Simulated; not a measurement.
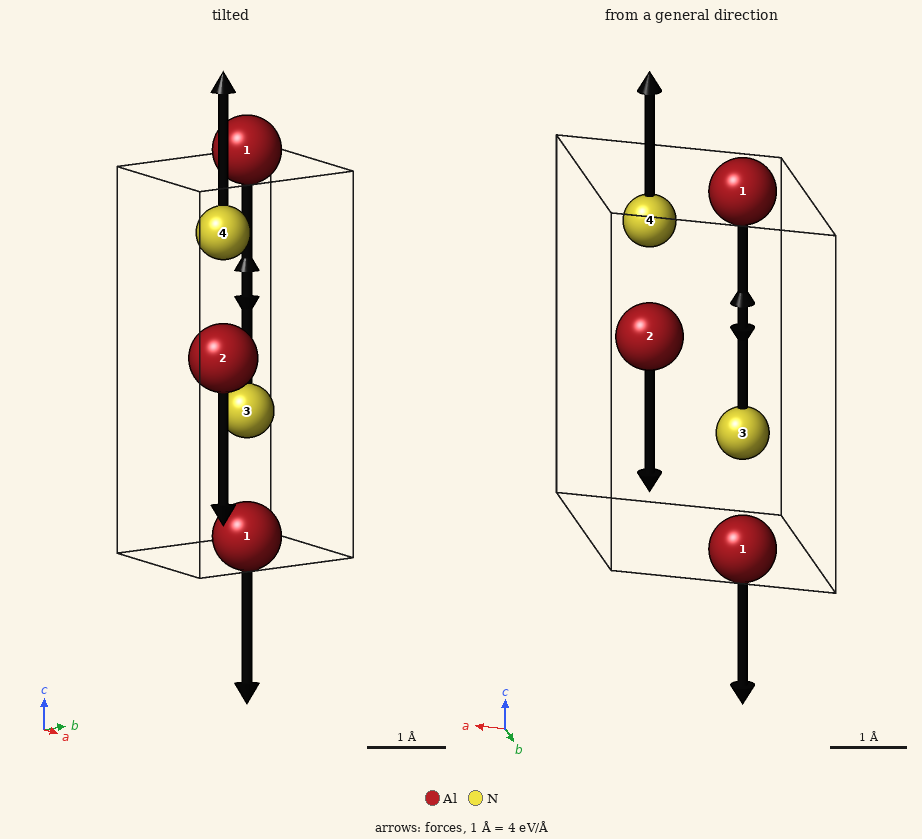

View slightly off an axis and from a general direction, drawn as a spheres-only model. The lines enclose the simulation cell; boundary atoms appear with their images. The arrows are the computed forces on the atoms.

System: AlN. Run with DFT r2SCAN, scalar-relativistic, plane waves, PAW and these settings: an energy cutoff of 500 eV, a 9×9×6 k-point grid, Gaussian smearing of 0.02 eV, no spin polarisation.

> Is this an equilibrium geometry?

No. The atoms still feel forces of up to about 7.1 eV/Å, far above a usual threshold of 0.01 to 0.03 eV/Å.

> Name the atom under the greatest force.

Al1, Al2, N3 and N4, about 7.1 eV/Å.

> Give the mean magnitude of the force by element.

Mean magnitudes: about Al 7.1 eV/Å, N 7.1 eV/Å.

Provenance: a structure as deposited in the Crystallography Open Database. The cell was then strained or its atoms displaced on purpose. It was the input of a calculation with the program.

Run time: the r2SCAN single point behind this (4 atoms in its input) took 6.4 s of wall time on one thread (processor not recorded). The program was a development build.
